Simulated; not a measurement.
The cell of KYS2 in space group R-3m. Origin of the cell: the geometry relaxed with the program, DFT, PBEsol, plane waves, PAW.

```
K Y S
1.0
     3.99557    0.00000    0.00000
    -1.99778    3.46026    0.00000
     0.00000    0.00000   21.73259
K Y S
3 3 6
Direct
  0.00000 0.00000 0.00000
  0.66667 0.33333 0.33333
  0.33333 0.66667 0.66667
  0.66667 0.33333 0.83333
  0.33333 0.66667 0.16667
  0.00000 0.00000 0.50000
  0.33333 0.66667 0.90116
  0.00000 0.00000 0.76550
  0.00000 0.00000 0.23450
  0.66667 0.33333 0.09884
  0.66667 0.33333 0.56783
  0.33333 0.66667 0.43217
```

Bond valence s = exp((R0 − d)/b), R0 fitted to published crystal structures with b = 0.37 Å; R0 in Å: K+–S 2.580; Y3+–S 2.482.

Q: Calculate the bond-valence sums (anions within 5 Å).

A:
| site | x, y, z | formal valence | bond-valence sum | difference |
| --- | --- | --- | --- | --- |
| K1 | 0.000, 0.000, 0.000 | +1 | 1.28 | 0.28 |
| Y1 | 0.667, 0.333, 0.833 | +3 | 3.02 | 0.02 |
| S1 | 0.333, 0.667, 0.901 | −2 | 2.15 | 0.15 |

The global instability index (root mean square of the differences over all atoms) is 0.17 v.u.: moderate strain, common in real structures.

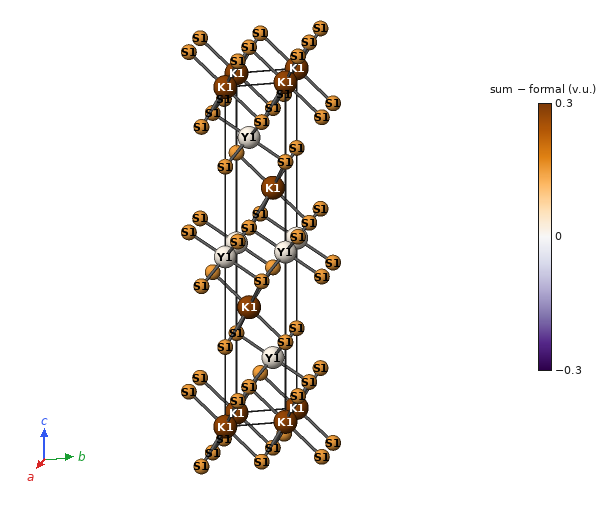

Atoms coloured by sum less the size of the formal valence, view slightly off an axis.

Run time: the PBEsol relaxation behind this (4 atoms in its input) took 7.1 s (wall time) on 2 threads (processor not recorded). Launch command: `dft run input.yaml --threads 2 --pin off --max-ram 2211MiB --backend cpu --events-out ev --progress --plain --runs-dir out`. The program was a development build.
